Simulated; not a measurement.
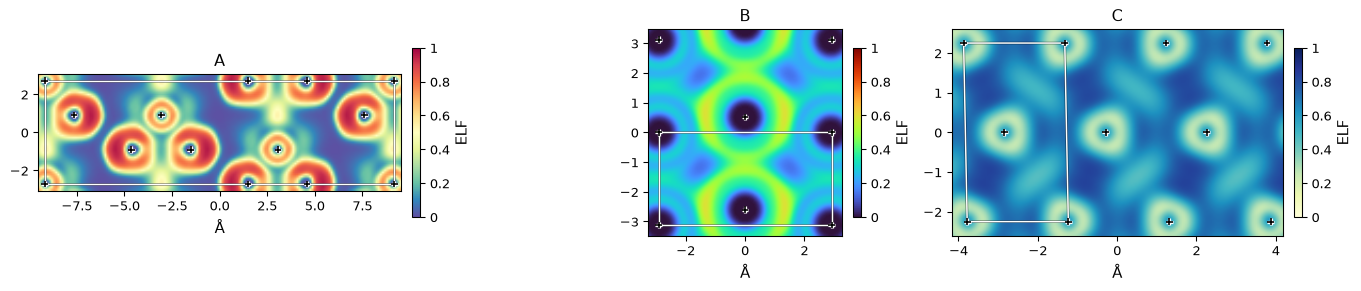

The ELF of 3 systems, each on a plane through atoms (crosses mark nuclei in the plane).

The calculation used DFT, PBE, PAW with the program's default frozen-core files, scalar-relativistic.

System 1: Si, the (011) plane of the conventional cell. Space group P-1; changed on purpose from its base cell (equal xy, yz and zx shear strains of -2 %, PAW files); computed pressure about 16 GPa in this cell.

```
Si
1.0
    -0.02550   -0.02550    2.55000
     2.21456    2.33324    1.22880
    -2.28743    2.37826    1.27382
Si
2
Direct
  0.30700 0.25000 0.25000
  0.69300 0.75000 0.75000
```

System 2: InSb, the (100) plane of the conventional cell. Space group Pmmn; not relaxed (largest force 0.6 eV/Å); computed pressure about 12 GPa in this cell.

System 3: WS2, the (110) plane of the conventional cell. Space group R3m; not relaxed (largest force 0.9 eV/Å); computed pressure about 8 GPa in this cell.

```
W S
1.0
     3.13681    0.00000    0.00000
    -1.56840    2.71655    0.00000
     0.00000    0.00000   18.36589
W S
3 6
Direct
  0.00000 0.00000 0.00000
  0.66667 0.33333 0.33333
  0.33333 0.66667 0.66667
  0.66667 0.33333 0.08363
  0.33333 0.66667 0.41697
  0.00000 0.00000 0.75030
  0.33333 0.66667 0.24767
  0.00000 0.00000 0.58100
  0.66667 0.33333 0.91433
```

Question: Which map belongs to which system?

Answer: Panel A is system 3, WS2: the plane holds W and S. W–S (2.37 Å): the ELF peaks at about 0.85 in the valence shell of S, 0.8 Å from its nucleus, and is about 0.50 at the midpoint. Panel B is system 2, InSb: the plane holds In and Sb. Sb–Sb (3.12 Å): the ELF is about 0.50 at the midpoint. Panel C is system 1, Si: the plane holds Si. Si–Si (2.44 Å): the ELF peaks at about 0.85 between the atoms.

Run times: 3 timed runs behind this (inputs of 2 to 4 atoms) took 28 to 41 s of wall time each, on one thread of Arm Neoverse V1. Launch command of the longest: `dft run input.yaml --threads 1 --pin off --max-ram 3072MiB --backend cpu --events-out ev --progress --plain --runs-dir out`. The hosts were shared with other jobs. The program was a development build.
